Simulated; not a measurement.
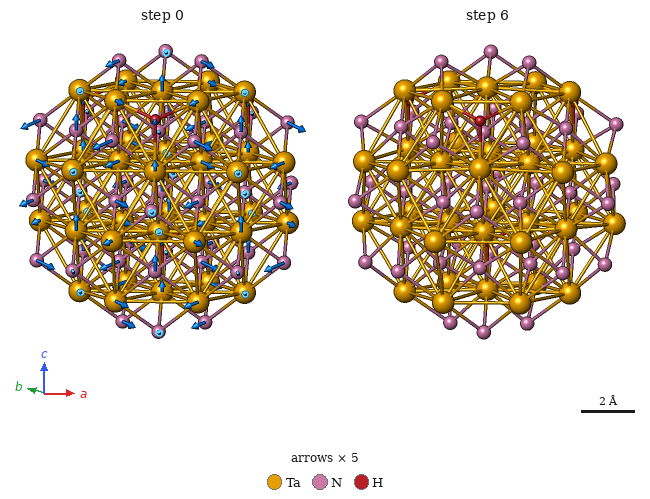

The structure of a defect cell of composition Ta8HN8 before (left) and after (right) a relaxation, at one scale. The blue arrows give the displacements, magnified 5 times.

A ball-and-stick model of the atoms within 5.8 Å of the atom that moves most (axes of the larger cell on standard axes (3 times the calculation's cell)), seen from a free direction.

Case: H interstitial, charge +0, atoms relaxed.

The calculation used an electronic-structure code, DFT PBE, scalar-relativistic, plane waves, PAW. Set-up: plane-wave cutoff 420 eV; k-point mesh 5 × 5 × 5; occupations gaussian; smearing width 0.1 eV; no spin polarisation; atoms relaxed in a fixed cell; force threshold 0.02 eV/Å; at most 60 steps.

**What changed between the two?**

After 6 geometry steps the energy has fallen by 1.468 eV per cell of the calculation. The largest force component goes from 1.3 to 0.0086 eV/Å. The largest move is that of an N atom, 0.18 Å along +c. Largest moves by element: N 0.18 Å, Ta 0.13 Å, H 0.05 Å. The cell doesn't change. Some distances before and after: Ta–Ta 3.123 → 2.909 Å, Ta–Ta 3.123 → 3.337 Å, Ta–Ta 3.123 → 3.267 Å, Ta–Ta 3.123 → 2.980 Å. Bond angles that change, for instance: Ta–N–Ta 180.0° → 167.8°, Ta–N–Ta 180.0° → 169.9°, Ta–N–Ta 90.0° → 99.0°. Cost: 3.7 min on 4 threads of Arm Neoverse V1, on a shared host, peak memory 1.1 GiB.

Limits of the set-up: the cell has an odd number of electrons but was run without spin polarisation; the periodic images lie only 6.2 Å apart, so the values are limited by the cell's size.
